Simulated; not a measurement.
# Calculations on FeRh

### Relaxation

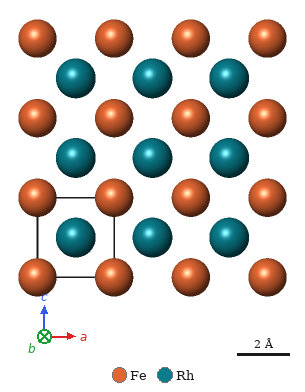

Starting structure of solid FeRh (set up in P4/mmm). The picture is a spheres-only view of the cell of the calculation, repeated 3 × 1 × 3 with one cell outlined, seen along the b axis.

Case: uniaxial strain along c of +3.0 %; a, b and atoms relaxed.

Computed with an electronic-structure code, DFT PBE, scalar-relativistic, plane waves, PAW.

The input:
```yaml
crystal:
  lattice:
    - [2.9857460431, 0.0, 0.0]
    - [0.0, 2.9857460431, 0.0]
    - [0.0, 0.0, 3.0985576064]
  atoms:
    - { symbol: Fe, position: [0.0, 0.0, 0.0], spin: 3.53 }
    - { symbol: Rh, position: [0.5, 0.5, 0.5], spin: 1.15 }
basis:
  ecutwfc: 420
kpoints:
  mp_grid: { grid: [14, 14, 14] }
hamiltonian:
  xc: pbe
scf:
  occupations: { method: gaussian, width: 0.1 }
output:
  forces: true
  stress: true
  eigenvalues: true
  populations: true
magnetization:
  spin_polarized: true
relax:
  adjacent_minimum: "off"
  f_tol: 0.008
  max_steps: 40
  cell: { stress_tol: 0.05, fix: [c, angles] }
```

Predict the outcome.

The atoms keep their places relative to the cell (all moves are under 0.005 Å). The volume changes by −0.9 %, with a = b 2.986 → 2.973 Å (−0.4 %), c unchanged at 3.099 Å. Among the contacts that change: Fe1–Fe1 2.986 → 2.973 Å, Rh2–Rh2 2.986 → 2.973 Å, Fe1–Rh2 2.619 → 2.611 Å. The space group stays P4/mmm (No. 123). The energy falls by 0.7 meV per atom in 2 accepted moves (3 points after the start). All forces vanish by symmetry, so only the cell relaxes. The pressure goes from −2.75 to −1.08 GPa. The SCF was repeated once at an unchanged geometry on a basis and grid sized afresh for the cell, which shifted the energy by 0.1 meV per atom at most. The run took of the order of 120 core-seconds on a shared host.

Step by step:

```csv
step,"E − E(0), meV/atom","pressure, GPa","volume, Å³/atom",note
0,0.00,-2.75,13.811,
1,-0.73,-0.70,13.664,
2,-0.75,-1.08,13.691,
3,-0.67,-1.08,13.691,"same geometry, new basis"
```

### Relaxation

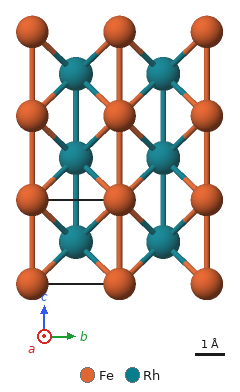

Crystalline FeRh (set up in P4/mmm), before the relaxation. The picture is a ball-and-stick view of the cell of the calculation, repeated 1 × 2 × 3 with one cell outlined, seen along the a axis.

Case: uniaxial strain along c of -3.0 %; a, b and atoms relaxed.

These are results of DFT PBE, scalar-relativistic, plane waves, PAW, not measurements.

The input:
```yaml
crystal:
  lattice:
    - [3.0308706684, 0.0, 0.0]
    - [0.0, 3.0308706684, 0.0]
    - [0.0, 0.0, 2.9180591051]
  atoms:
    - { symbol: Fe, position: [0.0, 0.0, 0.0], spin: 3.53 }
    - { symbol: Rh, position: [0.5, 0.5, 0.5], spin: 1.15 }
basis:
  ecutwfc: 420
kpoints:
  mp_grid: { grid: [14, 14, 14] }
hamiltonian:
  xc: pbe
scf:
  occupations: { method: gaussian, width: 0.1 }
output:
  forces: true
  stress: true
  eigenvalues: true
  populations: true
magnetization:
  spin_polarized: true
relax:
  adjacent_minimum: "off"
  f_tol: 0.008
  max_steps: 40
  cell: { stress_tol: 0.05, fix: [c, angles] }
```

Q: Predict the outcome.

A: The energy falls by 1.5 meV per cell of the calculation in 2 accepted moves (3 points after the start). All forces vanish by symmetry, so only the cell relaxes. The pressure goes from 3.24 to 1.37 GPa. The SCF was repeated once at an unchanged geometry on a basis and grid sized afresh for the cell, which shifted the energy by 0.1 meV per cell of the calculation at most. No atom moves by more than 0.005 Å relative to the cell. The drawn cell changes as follows: a = b 3.031 → 3.045 Å (+0.5 %), c unchanged at 2.918 Å; the volume changes by +0.9 %. Near-neighbour distances that change, for instance: Fe1–Rh2 2.593 → 2.601 Å. The space group stays P4/mmm (No. 123). The run took roughly 2 core-minutes on a shared host.

History of the run:

| step | E − E(0), meV/atom | pressure, GPa | volume, Å³/atom | note |
| --- | --- | --- | --- | --- |
| 0 | 0.00 | 3.24 | 13.403 |  |
| 1 | -0.63 | 1.13 | 13.541 |  |
| 2 | -0.66 | 1.38 | 13.524 |  |
| 3 | -0.73 | 1.37 | 13.524 | same geometry, new basis |

### Series

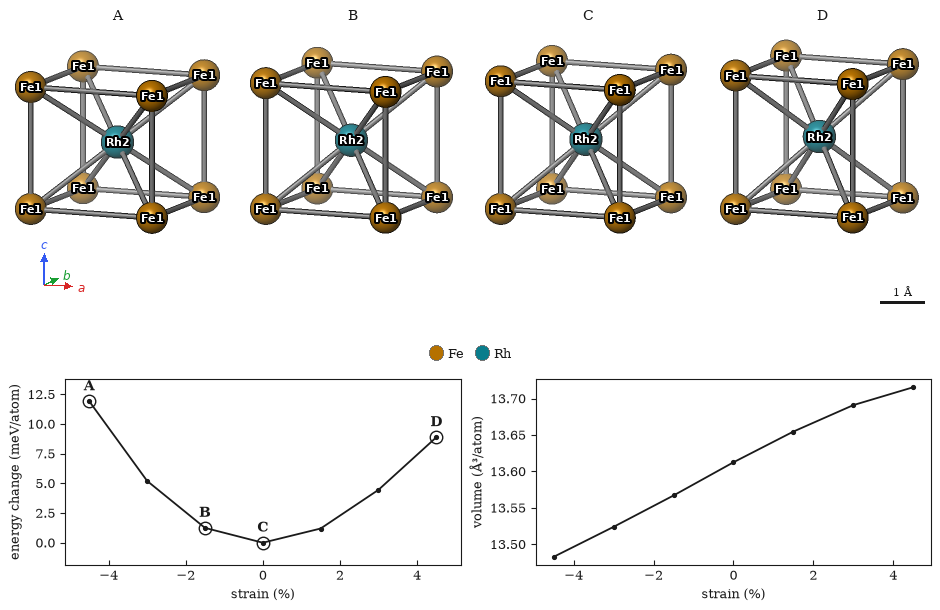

Members of a series of calculations on crystalline FeRh (set up in Pm-3m), marked on the first curve. Style: ball-and-stick. Shown: the cell of the calculation, slightly off an axis.

Theory: DFT PBE, scalar-relativistic, plane waves, PAW. Settings: plane-wave cutoff 420 eV; k-point mesh 14 × 14 × 14; occupations gaussian; smearing width 0.1 eV; collinear spin.

**Describe the series.**

Uniaxial strain along c; a, b and atoms relaxed. A (strain −4.5 %): energy change 11.9 meV/atom, volume 13.48 Å³ per atom. B (strain −1.5 %): energy change 1.2 meV/atom, volume 13.57 Å³ per atom. C (strain 0.0 %): energy change 0.0 meV/atom, volume 13.61 Å³ per atom. D (strain 4.5 %): energy change 8.9 meV/atom, volume 13.72 Å³ per atom. The rest compares A with D. The drawn cell changes as follows: a = b 3.064 → 2.954 Å (−3.6 %), c 2.873 → 3.144 Å (+9.4 %); the volume changes by +1.7 %. Near-neighbour distances before and after: Fe–Fe 2.873 → 3.144 Å, Rh–Rh 2.873 → 3.144 Å, Fe–Fe 3.064 → 2.954 Å.
